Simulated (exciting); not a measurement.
## Energy of I along an even scaling of the cell

System: I (I4/mmm, 1 atom in the cell).
Method: Kohn-Sham DFT of a periodic cell, PBE, all-electron LAPW+lo, shipped species files, no spin polarisation (exciting sodium).

The 7 runs differ only in the geometry, by an even scaling of the cell at fixed fractional positions. The structure derives from a Materials Project entry.

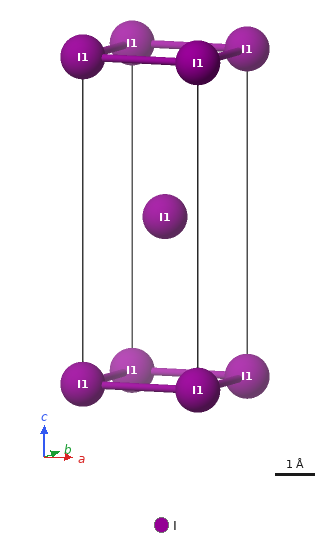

Figure 1. The structure of run 4 (ball-and-stick view of the cell 2 times as large as that of the calculation, set on its symmetry axes, seen slightly off an axis; atoms are numbered from 1 in the order of the input).

### Input of run 4
```
<input>
  <title>I</title>
  <structure speciespath="./" tshift="false">
    <crystal scale="1">
      <basevect>-3.056548858633 3.056548858633 8.059319094113</basevect>
      <basevect>3.056548858633 -3.056548858633 8.059319094113</basevect>
      <basevect>3.056548858633 3.056548858633 -8.059319094113</basevect>
    </crystal>
    <species speciesfile="I.xml" rmt="2.3">
      <atom coord="0.000000000000 0.000000000000 0.000000000000"/>
    </species>
  </structure>
  <groundstate do="fromscratch" ngridk="11 11 11" rgkmax="9" gmaxvr="14" lmaxapw="10" lmaxmat="10" lmaxvr="8" xctype="GGA_PBE" stype="Fermi Dirac" swidth="0.00183747" nempty="8" ValenceRelativity="iora*" epsengy="1e-05" epspot="1e-05" maxscl="60" tforce="true" outputlevel="normal"/>
</input>
```

Command:
```bash
OMP_NUM_THREADS=1 exciting_smp
```

Run 6 has the same physical settings and fractional positions; its lattice vectors (Å) are:
```
  -1.638741    1.638741    4.320930
   1.638741   -1.638741    4.320930
   1.638741    1.638741   -4.320930
```

### Results, with one run withheld

| run | volume per atom (Å³) | free energy per atom, from the lowest run given (meV) |
| --- | --- | --- |
| 1 | 41.952 | 15.96 |
| 2 | 42.845 | 7.27 |
| 3 | 43.737 | 2.20 |
| 4 | 44.630 | 0.00 |
| 5 | 45.522 | 0.35 |
| 6 | 46.415 | ? |
| 7 | 47.308 | 7.67 |

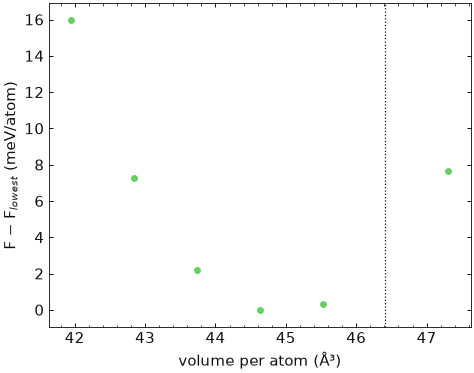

Figure 2. Free energy per atom of the runs given; the dotted line marks run 6.

Fit the runs given and predict run 6.

A cubic polynomial in V^(−2/3) (the Birch–Murnaghan form), fitted to the 6 runs given, misses them by at most 0.06 meV per atom. With x = V^(−2/3) − 0.07990 Å⁻², it reads F = 0.50577 + 1747.9 x + 1.161e+06 x² + 1.5369e+07 x³ (meV per atom). At run 6 it gives 3.05 meV per atom, and the run itself gives 2.97. The fit has its minimum at 44.920 Å³ per atom, where V d²F/dV² gives 22.4 GPa. Cell shape and fractional positions are held, so this is the stiffness under even scaling; the relaxed bulk modulus wasn't computed and can be far lower in a crystal of layers, chains or molecules like this one.

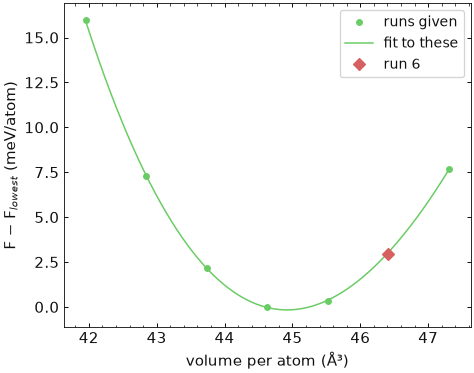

Figure 3. The fit and the withheld run.

### Some lines of the output (run 6)
```
[...]
 DOS at Fermi energy (states/Ha/cell)       :        23.52491166
 Absolute change in total energy   (target) :  0.464512E-04  ( 0.100000E-04)
 Total energy                               :     -7119.06357259
 Fermi energy                               :         0.07731969
 DOS at Fermi energy (states/Ha/cell)       :        23.52491915
 Absolute change in total energy   (target) :  0.189021E-04  ( 0.100000E-04)
 Total energy                               :     -7119.06357221
 DOS at Fermi energy (states/Ha/cell)       :        23.52491858
 Absolute change in total energy   (target) :  0.378479E-06  ( 0.100000E-04)
 Total energy                               :     -7119.06357206
 DOS at Fermi energy (states/Ha/cell)       :        23.52491872
 Absolute change in total energy   (target) :  0.145188E-06  ( 0.100000E-04)
 Total energy                               :     -7119.06357204
 DOS at Fermi energy (states/Ha/cell)       :        23.52491865
```

Notes: The cell holds an odd number of electrons but the run has no spin polarisation.

Wall times: PBE single point, 2.6 min; PBE equation of state (6 runs), 2.1 to 3 min each. They ran on one thread of Arm Neoverse V1. This isn't a like-for-like benchmark. The hosts were shared, so the times are rough.
